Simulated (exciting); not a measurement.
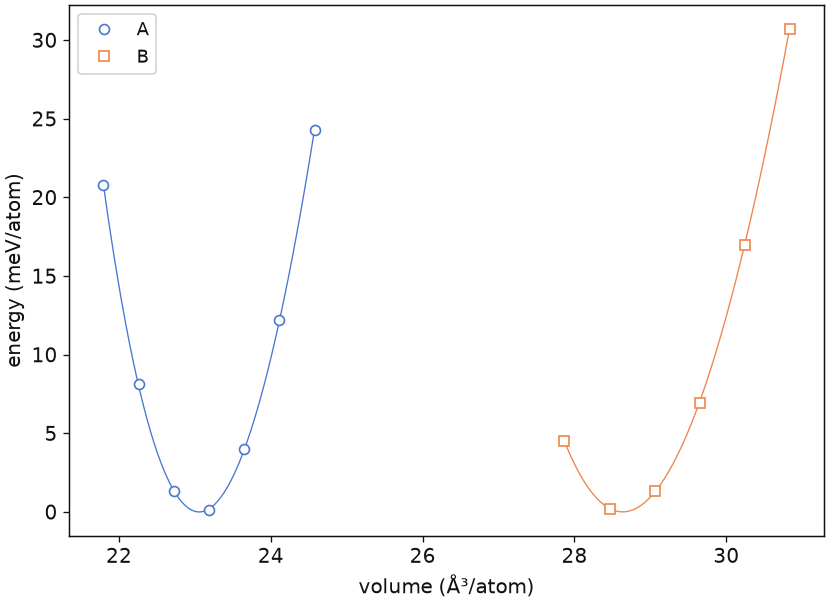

The figure compares two calculations of the energy against volume, each curve from its own zero. The first is for YSb, space group Fm-3m (No. 225).

The cell holds 2 atoms.

Computed with exciting sodium: all-electron LAPW DFT, no spin polarisation; energies at scaled volumes of the given cell, shape and fractions fixed, counted from the fit's minimum, third-order Birch-Murnaghan fit. Level: PBEsol.

- k mesh: 8×8×8
- occupations: Fermi–Dirac
- smearing width: 0.05 eV
- potentials: all electron LAPW+lo, shipped species files
- program settings: rgkmax 9

In the second, Sb is replaced by Se on all its sites, which gives YSe in the same structure.

Question: Which of A and B is the second calculation, and what did the change do?

Answer: A. The equilibrium volume falls from 28.64 to 23.06 Å³/atom (−19 %) and the bulk modulus rises from 66.6 to 87.3 GPa (+31 %).

V0 and the bulk modulus come from third-order Birch–Murnaghan fits.

Cost: 13 of the runs behind this (PBEsol equation of state; inputs of 2 atoms) took 61 s to 3.3 min of wall time each (median 2.7 min), on one thread of AMD EPYC 7R43 (Zen 3) or Arm Neoverse V1. Launch command: `OMP_NUM_THREADS=1 exciting_smp`. The hosts were shared with other jobs.
